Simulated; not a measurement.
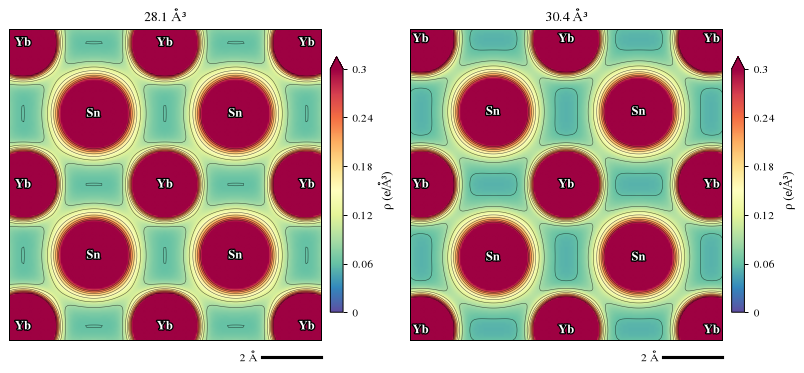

YbSn3. The valence electron density of cells scaled evenly to different volumes (given per atom above each panel), on the (100) plane of each (indices in the axes of the cell below), at one length scale and on one colour scale.

No Hubbard U on the f states and no spin–orbit coupling; the program warned that a starting moment wasn't kept; spin-polarised, but the moments vanished.

Level of theory: Kohn-Sham DFT of a periodic cell, PBEsol, built-in PAW.

Core electrons are frozen (PAW), and the valence fields are smoothed inside the atomic spheres.

The largest cell:

```yaml
crystal:
  lattice:
    - [4.95634, 0.00000, 0.00000]
    - [0.00000, 4.95634, 0.00000]
    - [0.00000, 0.00000, 4.95634]
  atoms:
    - { symbol: Yb, position: [0.00000, 0.00000, 0.00000] }
    - { symbol: Sn, position: [0.50000, 0.50000, 0.00000] }
    - { symbol: Sn, position: [0.50000, 0.00000, 0.50000] }
    - { symbol: Sn, position: [0.00000, 0.50000, 0.50000] }
```

| volume (Å³/atom) | Yb–Sn contact in the plane (Å) | ρ at its midpoint (e/Å³) | pressure (GPa) | 
| --- | --- | --- | --- |
| 28.14 | 3.414 | 0.118 | −5.2 | 
| 29.29 | 3.460 | ? | ? | 
| 30.44 | 3.505 | 0.104 | −7.2 | 

> Estimate the missing row, and compare with the calculation.

Over the known rows ln ρ falls by 1.39 per Å of Yb–Sn distance (the line through the two), which gives 0.111 e/Å³ at 3.460 Å; the calculation gives 0.110 e/Å³. For the pressure, a straight line in volume between the neighbouring rows gives −6.2 GPa; the calculation gives −6.4.

Run times: 3 timed runs behind this (PBEsol single point; inputs of 4 atoms) took 14 to 15 s of wall time each, on one thread of Intel Xeon at 2.3 GHz. Launch command: `dft run input.yaml --threads 1 --pin off --max-ram 3584MiB --backend cpu --events-out ev --progress --plain --runs-dir out`. The hosts were shared, and the program was a development build.
